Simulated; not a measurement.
A series of calculations on LiNbO₂

## 1. Relaxation

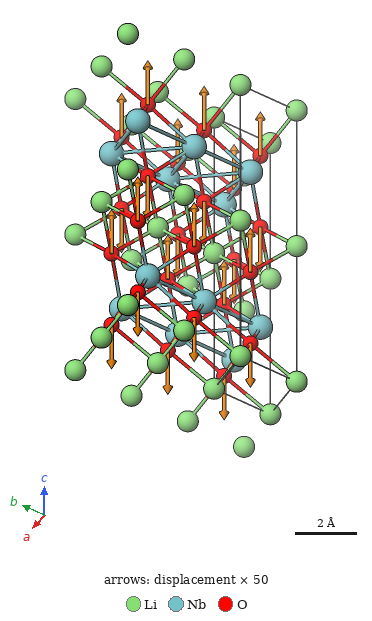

A relaxation of a crystal of LiNbO$_{2}$ (set up in P6_3/mmc). The starting structure is drawn; orange arrows show the displacements (the part carried along by the change of the cell is left out), magnified 50 times.

A ball-and-stick model of the cell of the calculation, repeated 2 × 3 × 1 with one cell outlined, seen from a free direction.

Case: relaxed at 30 GPa.

Theory: DFT r2SCAN, scalar-relativistic, plane waves, PAW. (plane-wave cutoff 500 eV; k-point mesh 12 × 12 × 4; occupations gaussian; smearing width 0.02 eV; target pressure 30 GPa; no spin polarisation; cell and atoms relaxed; force threshold 0.008 eV/Å; at most 50 steps)

Atoms of which element are displaced furthest, and by how much?

Answer. Oxygen: up to 0.032 Å, against 0.000 Å for niobium.

What did the optimiser do to the structure, and how much energy did it gain?

Answer. The largest moves relative to the cell, 0.032 Å, are those of O atoms. Nb and Li stay in place. Cell: a = b 2.789 → 2.806 Å (+0.6 %), c 9.810 → 9.728 Å (−0.8 %). Volume +0.4 %. Among the contacts that change: Nb–O 2.063 → 2.085 Å, Nb–Nb 2.789 → 2.806 Å, Li–O 1.986 → 1.970 Å. The space group stays P6_3/mmc (No. 194). After 4 accepted moves (5 points after the start) the energy has fallen by 14.8 meV per atom. With the target pressure of 30 GPa, the enthalpy E + pV changes by −8.7 meV per atom. Largest force component: 0.95 eV/Å at the start, under 0.0001 eV/Å at the end. The pressure goes from 36.49 to 29.99 GPa. At 1 point the geometry stayed and the basis and grid were re-selected for the new cell (energy shift of less than 0.05 meV per atom at most each time).

## 2. Relaxation

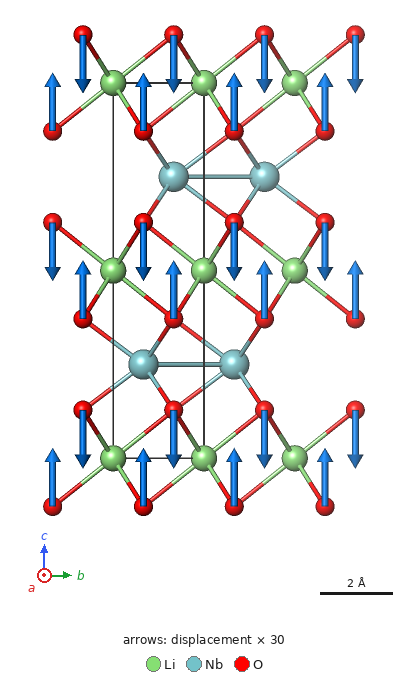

This is a relaxation of a crystal of LiNbO₂ (set up in P6_3/mmc) (coarse preliminary run). The starting structure is drawn; blue arrows show the displacements (the part carried along by the change of the cell is left out), magnified 30 times.

The picture is a ball-and-stick view of the cell of the calculation, repeated 1 × 2 × 1 with one cell outlined, seen along the a axis.

The calculation used DFT r2SCAN, scalar-relativistic, plane waves, PAW. (plane-wave cutoff 500 eV; k-point mesh 6 × 6 × 2; occupations gaussian; smearing width 0.1 eV; no spin polarisation; cell and atoms relaxed; force threshold 0.05 eV/Å; at most 80 steps)

**Which element moves most?**

Oxygen: up to 0.055 Å, against 0.000 Å for niobium.

**What did the optimiser do to the structure, and how much energy did it gain?**

The largest moves relative to the cell, 0.055 Å, are those of O atoms. Nb and Li stay in place. The drawn cell changes as follows: a = b 2.921 → 2.904 Å (−0.6 %), c 10.459 → 10.439 Å (−0.2 %); the volume changes by −1.4 %. Some distances before and after: Li–O 2.156 → 2.113 Å, Nb–O 2.112 → 2.136 Å, Nb–Nb 2.921 → 2.904 Å. The space group stays P6_3/mmc (No. 194). The energy falls by 0.131 eV per cell of the calculation in 3 accepted moves (4 points after the start). Largest force component: 1.2 eV/Å at the start, 0.013 eV/Å at the end. Pressure: 2.95 GPa at the start and −0.01 GPa at the end. The SCF was repeated once at an unchanged geometry on a basis and grid sized afresh for the cell, which shifted the energy by 0.7 meV per cell of the calculation at most. Cost: 36 s on 2 threads of Intel(R) Xeon(R) Processor @ 2.50GHz (Skylake/Cascade Lake) (shared host), peak memory 0.61 GiB.

## 3. Series

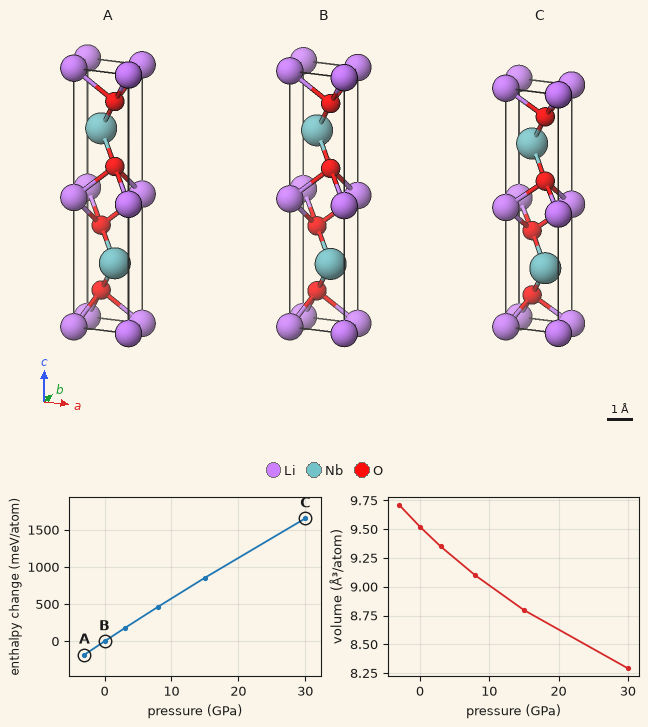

Members of a series of calculations on crystalline LiNbO2 (set up in P6_3/mmc), marked on the first curve. Style: ball-and-stick. Shown: the cell of the calculation, from a free direction.

All numbers below come from DFT r2SCAN, scalar-relativistic, plane waves, PAW. Set-up: plane-wave cutoff 500 eV; k-point mesh 12 × 12 × 4; occupations gaussian; smearing width 0.02 eV; no spin polarisation.

### Describe the series.

The structure is relaxed at several pressures. A (pressure −3.0 GPa): enthalpy change −180 meV/atom, volume 9.71 Å³ per atom. B (pressure 0.0 GPa): enthalpy change 0.0 meV/atom, volume 9.52 Å³ per atom. C (pressure 30.0 GPa): enthalpy change 1654 meV/atom, volume 8.29 Å³ per atom. The rest compares A with C. Cell: a = b 2.917 → 2.806 Å (−3.8 %), c 10.545 → 9.728 Å (−7.7 %). Volume −14.6 %. Among the bonded contacts that change: Li–O 2.135 → 1.970 Å, Nb–Nb 2.917 → 2.806 Å, Nb–O 2.142 → 2.085 Å.
